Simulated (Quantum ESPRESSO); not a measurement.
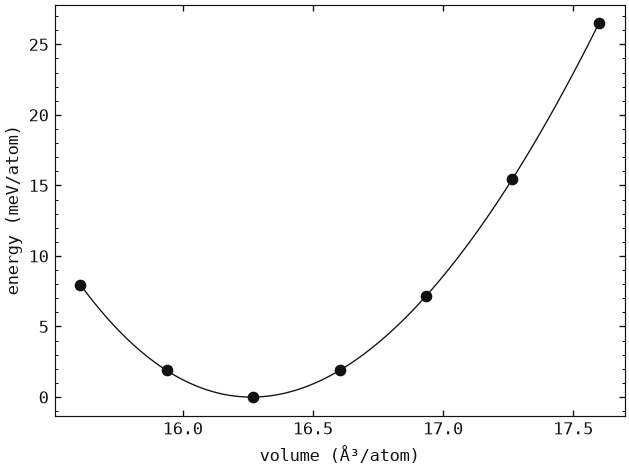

The picture above shows the energy against volume.

Computed with Quantum ESPRESSO 7.5: plane-wave DFT, no spin polarisation; energies at scaled volumes of the given cell, shape and fractions fixed, counted from the fit's minimum, third-order Birch-Murnaghan fit. Level: r2SCAN.

### For which of these solids was it computed?
A. BaC₂, I4/mmm (No. 139)
B. Al, Fm-3m (No. 225)
C. WC, P-6m2 (No. 187)

B, Al: energy from −0.01 meV/atom to 26.48 meV/atom, V0 16.26 Å³/atom, B0 89.2 GPa. The others give: BaC₂, energy from 0.02 meV/atom to 30.51 meV/atom, V0 23.02 Å³/atom, B0 69.5 GPa; WC, energy from 0.07 meV/atom to 80.54 meV/atom, V0 10.15 Å³/atom, B0 415 GPa.

For Al, limits of the calculation: coarse k mesh; potentials made for another functional.

For BaC₂, limits of the calculation: potentials made for another functional; the atomic fractions, and in a volume scan the shape, are frozen while scaling, which makes layered, chain and framework solids too stiff.

For WC, limits of the calculation: potentials made for another functional; the atomic fractions, and in a volume scan the shape, are frozen while scaling, which makes layered, chain and framework solids too stiff.

Cost: 3 timed runs behind this (r2SCAN equation of state) needed 5.6 to 25 min of wall time each, on 2 to 4 MPI ranks of Arm Neoverse V2. Launch command of the longest: `OMP_NUM_THREADS=1 mpirun -n 4 pw.x -nk 2 -in pw.in > pw.out`. The hosts were shared, so the times are rough.
